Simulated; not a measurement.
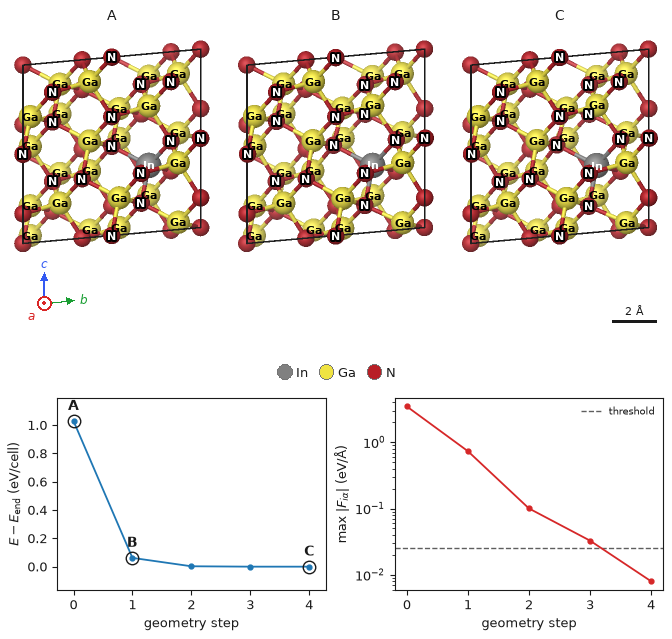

Frames of a relaxation of a defect cell of composition InGa$_{23}$N$_{24}$, marked on the history of the run. Style: ball-and-stick. Shown: the cell of the calculation (origin shifted), along the a axis.

Case: In on a Ga site (b), charge +0, atoms relaxed at the host's cell.

All numbers below come from DFT PBE, scalar-relativistic, plane waves, PAW. (plane-wave cutoff 420 eV; k-point mesh 2 × 2 × 2; occupations gaussian; smearing width 0.01 eV; mesh shifted by (0.5, 0.5, 0.5); no spin polarisation; atoms relaxed in a fixed cell; force threshold 0.025 eV/Å; at most 45 steps)

### What happens along the run?

The energy falls by 1.029 eV per cell of the calculation in 4 geometry steps. Largest force component: 3.5 eV/Å at the start, 0.008 eV/Å at the end. The largest moves, 0.16 Å, are those of N atoms. Largest moves by element: N 0.16 Å, Ga 0.04 Å, In 0.01 Å. The lattice vectors keep their values. Some distances before and after: In–N 1.967 → 2.123 Å, Ga–N 1.967 → 1.942 Å, Ga–N 1.975 → 1.963 Å, Ga–N 1.967 → 1.978 Å. Bond angles that change, for instance: Ga–N–Ga 109.2° → 113.1°, N–Ga–N 109.2° → 105.3°, In–N–Ga 109.2° → 105.5°. From step 0 to 1: N atoms move most (0.12 Å), energy −0.967 eV per cell of the calculation. From step 1 to 4: N atoms move most (0.04 Å), energy −62.1 meV per cell of the calculation.

```tsv
step	E − E(0), meV/atom	largest force component, eV/Å
0	0.00	3.4620
1	-20.14	0.7327
2	-21.38	0.1003
3	-21.44	0.0328
4	-21.44	0.0080
```

Limits of the set-up: the periodic images lie only 8.3 Å apart, so the values are limited by the cell's size.

Timing: a run of the PBE relaxation behind this (48 atoms in its input) took 1.8 min on 4 threads of Arm Neoverse V1, with a peak memory of 1.7 GiB. The command was `dft run input.yaml --threads 4 --pin off --max-ram 6144MiB --backend cpu --events-out ev --progress --plain --runs-dir out`. The machine was shared, and the program was a development build.
